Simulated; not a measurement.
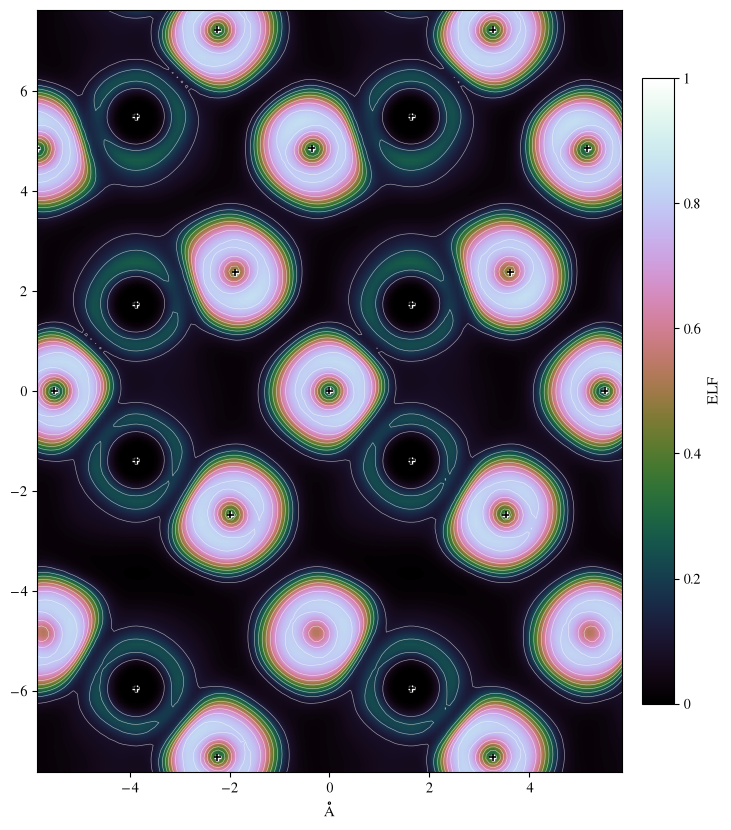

The electron localisation function on a plane through atoms (crosses mark nuclei in the plane).

These are results of an electronic-structure code, DFT r2SCAN, scalar-relativistic, plane waves, PAW, not measurements.

Candidates:
A. In2O3, a = 5.51 Å, b = 5.51 Å, c = 14.56 Å, α = 90.00°, β = 90.00°, γ = 120.00°. Space group R-3; not relaxed (largest force 1.7 eV/Å).
B. SiC, a = 4.35 Å, b = 4.35 Å, c = 4.35 Å, α = 90.00°, β = 90.00°, γ = 90.00°. Space group F-43m.
C. Au (slab), a = 2.92 Å, b = 2.92 Å, c = 24.14 Å, α = 90.00°, β = 90.00°, γ = 120.00°. 

### Which system is this?

Candidate A: In2O3 on the (100) plane of the conventional cell, which holds In and O. In–O (2.09 Å): the ELF peaks at about 0.80 in the valence shell of O, 0.6 Å from its nucleus, and is about 0.15 at the midpoint; no localised pair shows between them. In–O (2.14 Å): the ELF peaks at about 0.85 in the valence shell of O, 0.6 Å from its nucleus, and is about 0.15 at the midpoint; no localised pair shows between them.

Wall-clock times: r2SCAN single point (2 runs, 8 to 10 atoms), 6.2 to 26 s each on 1 to 2 threads; r2SCAN relaxation (4 atoms), 28 s on 2 threads. They ran on various AMD EPYC and Intel Xeon processors. The times give a sense of scale, and aren't a controlled comparison. The hosts were shared with other jobs. The program was a development build.
